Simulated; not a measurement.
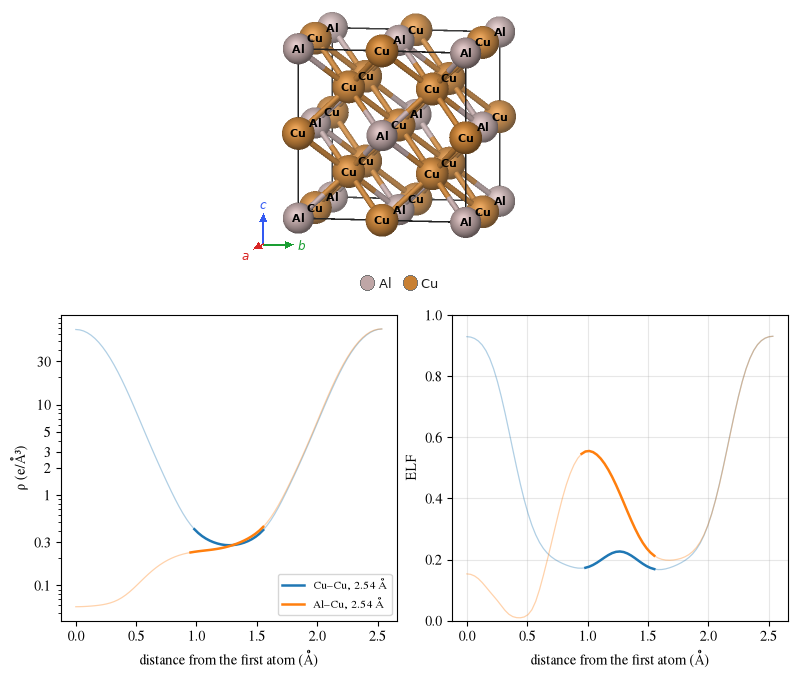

*AlCu$_{3}$. Valence pseudo-density and electron localisation function along straight lines between neighbouring atoms. Thin, pale parts lie inside the atomic spheres. The structure is drawn too.*

Space group Fm-3m; a cell that goes back to a database of computed crystals (as listed there, or changed since), not necessarily the ambient phase; computed pressure about −11 GPa in this cell; computed without spin polarisation.

Theory: DFT LDA, scalar-relativistic, plane waves, PAW.

Core electrons are frozen (PAW), and the valence fields are smoothed inside the atomic spheres.

```yaml
crystal:
  lattice:
    - [5.85438, 0.00000, 0.00000]
    - [0.00000, 5.85438, 0.00000]
    - [0.00000, 0.00000, 5.85438]
  atoms:
    - { symbol: Al, position: [0.00000, 0.00000, 0.00000] }
    - { symbol: Al, position: [0.50000, 0.50000, 0.00000] }
    - { symbol: Al, position: [0.50000, 0.00000, 0.50000] }
    - { symbol: Al, position: [0.00000, 0.50000, 0.50000] }
    - { symbol: Cu, position: [0.50000, 0.00000, 0.00000] }
    - { symbol: Cu, position: [0.00000, 0.50000, 0.00000] }
    - { symbol: Cu, position: [0.00000, 0.00000, 0.50000] }
    - { symbol: Cu, position: [0.50000, 0.50000, 0.50000] }
    - { symbol: Cu, position: [0.25000, 0.25000, 0.25000] }
    - { symbol: Cu, position: [0.75000, 0.75000, 0.25000] }
    - { symbol: Cu, position: [0.75000, 0.25000, 0.75000] }
    - { symbol: Cu, position: [0.25000, 0.75000, 0.75000] }
    - { symbol: Cu, position: [0.75000, 0.25000, 0.25000] }
    - { symbol: Cu, position: [0.25000, 0.75000, 0.25000] }
    - { symbol: Cu, position: [0.25000, 0.25000, 0.75000] }
    - { symbol: Cu, position: [0.75000, 0.75000, 0.75000] }
```

**What can be read from the curves?**

Cu–Cu (2.54 Å): ρ is about 0.28 e/Å³ halfway; the ELF is about 0.25 at the midpoint: no shared electron pair shows on this line.
Al–Cu (2.54 Å): the density is about 0.27 e/Å³ at the midpoint; the ELF is about 0.40 at the midpoint.

The LDA single point behind this (4 atoms in its input) took 65 s (wall time) on one thread of Intel Xeon at 2.7 GHz, with a peak memory of 0.49 GiB. The command was `dft run input.yaml --threads 1 --pin off --max-ram 2560MiB --backend cpu --events-out ev --progress --plain --runs-dir out`. The host was shared, and the program was a development build.
